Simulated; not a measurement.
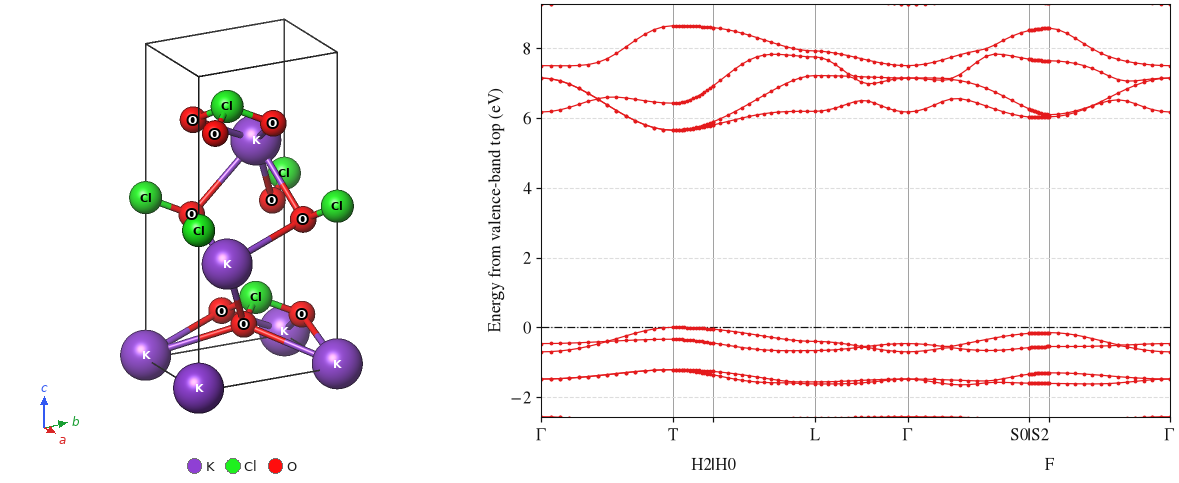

Band structure, beside the structure. Energies are counted from the top of the valence band.

This input was run:

```
crystal:
  lattice:
    - [2.9026112297, 1.6758233748, 3.1257871442]
    - [-2.9026112297, 1.6758233748, 3.1257871442]
    - [0.0, -3.3516467497, 3.1257871442]
  atoms:
    - { symbol: K, position: [0.0110022878, 0.0110022878, 0.0110022878] }
    - { symbol: Cl, position: [0.5113394893, 0.5113394893, 0.5113394893] }
    - { symbol: O, position: [0.5904569096, 0.5904569096, 0.1717444037] }
    - { symbol: O, position: [0.1717444037, 0.5904569096, 0.5904569096] }
    - { symbol: O, position: [0.5904569096, 0.1717444037, 0.5904569096] }
basis:
  ecutwfc: 500
kpoints:
  mp_grid: { grid: [6, 6, 6] }
  band_path:
    path:
      - [[0.0, 0.0, 0.0], [0.5, 0.5, 0.5], [0.64171087, 0.35828913, 0.5]]
      - [[0.5, -0.35828913, 0.35828913], [0.5, 0.0, 0.0], [0.0, 0.0, 0.0], [0.42914457, -0.42914457, 0.0]]
      - [[0.57085543, 0.0, 0.42914457], [0.5, 0.0, 0.5], [0.0, 0.0, 0.0]]
    npoints: 14
hamiltonian:
  xc: r2scan
scf:
  occupations: { method: gaussian, width: 0.02 }
  n_extra_bands: 12
output:
  forces: true
  stress: true
  eigenvalues: true
  populations: true
  dos: { projected: true, de: 0.02, nscf_kmesh: { grid: [9, 9, 9] } }
  bader: true
  write_density: true
  write_potential: true
  elf: true
  volumetric_format: npy
```

Launched with:
```bash
dft run input.yaml --threads 1 --pin off --max-ram 2560MiB --backend cpu --events-out ev --progress --plain --runs-dir out
```

### Read off the fundamental gap and say whether it is direct.

The material is gapped. The gap along this path is 5.65 eV and direct: both edges lie at T.

### How much do the top valence band and the lowest conduction band disperse along the path?

The top valence band spans 0.5 eV and the lowest conduction band 0.9 eV.

### What are the direct gaps at T, L and Γ?

The direct gaps are 5.65 eV at T, 6.60 eV at L and 6.64 eV at Γ.

The atoms aren't at rest in this cell (largest force 0.6 eV/Å), so the relaxed material can differ.

Timing: the r2SCAN single point behind this (5 atoms in its input) took 62 s of wall time on one thread of Intel Xeon 6975P-C (Granite Rapids). The host was shared, and the program was a development build.
